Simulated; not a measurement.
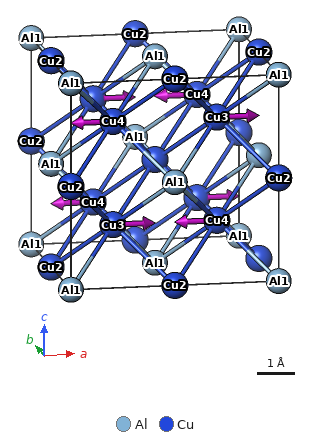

Lattice vibrations of crystalline AlCu3, at the zone centre. The optical levels lie at 162 (×3), 194 (×3), 300 (×3) cm⁻¹. One mode is drawn. Displacements are drawn as purple arrows; their common scale and sign are arbitrary. Style: ball-and-stick. Shown: the conventional cell (4 times the calculation's cell), slightly off an axis. Lengths and directions refer to the drawn axes.

These are results of DFT r2SCAN, scalar-relativistic, plane waves, PAW, not measurements. Settings: plane-wave cutoff 500 eV; k-point mesh 14 × 14 × 14; occupations gaussian; smearing width 0.15 eV; no spin polarisation.

Q: Which of these frequencies is the drawn mode's?

A: The level at 162 cm⁻¹. This is the T₂g mode (triply degenerate; one member of the set is drawn), the lowest optical level, Raman-active by symmetry. The Al and Cu (4b) atoms stay at rest; atoms of one kind move against one another, with no net shift of their sublattice.

The r2SCAN phonon run behind this took 5.4 min (wall time) on 2 threads of Intel Xeon at 2.5 GHz (Skylake/Cascade Lake), with a peak memory of 1.1 GiB. The host was shared, so the time is rough. The program was a development build.
